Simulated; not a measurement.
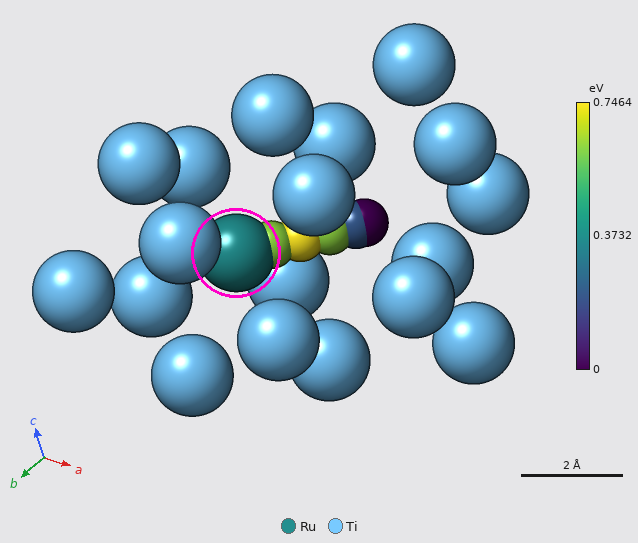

A nudged-elastic-band calculation for a defect cell of composition Ti14Ru (15 atoms in the cell). Images are numbered from 0 (start) to 6 (end). The start is drawn whole; smaller spheres mark the moving atoms (Ru) in the later images, joined by lines and coloured by the energy of the image relative to the start. The picture is a spheres-only view of the atoms within 4.3 Å of the middle of the path, seen from a free direction. The moving atom is ringed, with any periodic copies.

All numbers below come from DFT PBE, scalar-relativistic, plane waves, PAW. Set-up: plane-wave cutoff 420 eV; k-point mesh 4 × 4 × 4; Gaussian smearing 0.1 eV; 5 movable images; climbing image.

### What moves, how far, and at what cost in energy?

The Ru atom travels furthest, 2.68 Å from end to end, along [1 −1 0], on a straight line. At the highest image its nearest neighbour (Ti) is 2.56 Å away, against 2.64 Å at the start, and the surrounding atoms stand up to 0.11 Å off the mean of their end positions. The barrier is about 0.75 eV in both directions, with image 3 at the top; the ends have the same energy. The band converged in 6 iterations, with a climbing image at the top.

Limits of the set-up: the periodic images lie only 7.1 Å apart, so the values are limited by the cell's size.

Time and hardware: a run of the PBE path search behind this (15 atoms in its input) needed 28 min (wall time) on 4 threads of Arm Neoverse V1, with a peak memory of 4.1 GiB. Command: `dft run input.yaml --threads 4 --pin off --max-ram 8192MiB --backend cpu --events-out ev --progress --plain --runs-dir out`. The host was shared with other jobs. The program was a development build.
